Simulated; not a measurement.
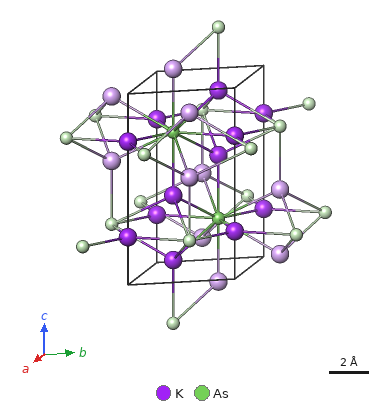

Ball-and-stick drawing of the structure, looking slightly off an axis. The edges of the conventional unit cell are marked. The bonded neighbours beyond the faces are included, in fainter colours.

K3As, space group P6_3/mmc (No. 194), a = 5.790 Å, b = 5.790 Å, c = 10.248 Å, α = 90.00°, β = 90.00°, γ = 120.00°. Starting structure: a structure listed in the Materials Project. Earlier steps of the study may have refined or changed the cell and positions. A calculation with the program used it as input.

This one geometry was computed with an electronic-structure code (DFT, plane waves, PAW) at six levels of theory: PBE, PBE0, LC-wPBE, dielectric-dependent PBE0 (fraction 1/eps_inf of PBE), HSE06 and PBE with spin-orbit coupling. It was relaxed beforehand with r2SCAN.

**How does the band gap change with the level of theory?**

PBE with spin-orbit coupling: a gap of 0.16 eV, indirect; PBE: a gap of 0.17 eV, indirect; dielectric-dependent PBE0 (fraction 1/eps_inf of PBE): a gap of 0.65 eV, indirect; HSE06: a gap of 0.69 eV, indirect; PBE0: a gap of 1.27 eV, indirect; LC-wPBE: a gap of 4.68 eV, direct.

**Collect the results in a table.**

| level | cutoff (eV) | k-mesh of the run's cell | gap (eV) | pressure (GPa) |
| --- | --- | --- | --- | --- |
| PBE | 420 | 6×6×4 | 0.17 | 0.5 |
| PBE0 | 420 | 6×6×2 | 1.27 | 0.1 |
| LC-wPBE | 420 | 6×6×2 | 4.68 | -0.4 |
| dielectric-dependent PBE0 (fraction 1/eps_inf of PBE) | 420 | 6×6×2 | 0.65 | 0.3 |
| HSE06 | 420 | 6×6×2 | 0.69 | 0.2 |
| PBE with spin-orbit coupling | 420 | 6×6×4 | 0.16 | 0.5 |

Gaps are taken on the k-mesh or band path of each run.

Time and hardware: 6 timed runs behind this (inputs of 8 atoms) took 8.4 s to 3.5 min of wall time each (median 61 s), on 2 threads of AMD EPYC 7R13 (Zen 3), plus one NVIDIA H100 GPU for 5 of the runs. Among them: PBE band structure, 15 s on 2 threads; PBE0 single point, 69 s on one NVIDIA H100 GPU, with 2 threads. Each time covers all that its run computed. The hosts were shared, so the times are rough. The program was a development build.
